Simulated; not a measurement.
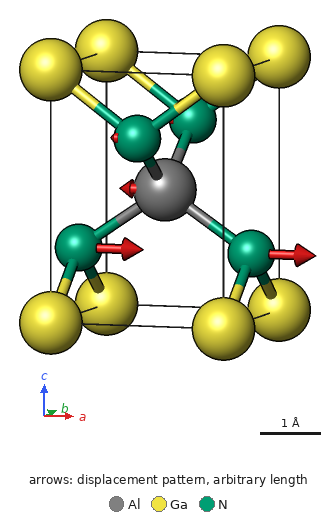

Normal modes of a crystal of AlGaN₂ relaxed at 15 GPa, space group P-4m2 (No. 115), at the zone centre. The optical levels lie at 258 (×2), 474, 640 (×2), 686, 751 (×2), 760 cm⁻¹. One mode is drawn. The red arrows give the relative displacements of the atoms. A ball-and-stick model of the cell of the calculation, seen slightly off an axis.

All numbers below come from DFT LDA, scalar-relativistic, plane waves, PAW. Settings: plane-wave cutoff 420 eV; k-point mesh 8 × 8 × 6; occupations fixed; target pressure 15 GPa; no spin polarisation.

Frequencies are those without the non-analytic (LO–TO) term.

> To which level does it belong?

The level at 751 cm⁻¹. This is the E mode (doubly degenerate; one member of the set is drawn), optical level 5 of 6, counted from below, infrared- and Raman-active by symmetry. The Ga atoms hardly move; it stretches short Al–N bonds (1.84 Å); the kinetic energy is shared as N 71 %, Al 29 %. Its infrared intensity is 21 (D/Å)²/amu for the set.

The LDA phonon run behind this took 1.7 min (wall time) on one thread of Intel Xeon Platinum 8488C (Sapphire Rapids), with a peak memory of 0.87 GiB. The host was shared, so the time is rough. The program was a development build.
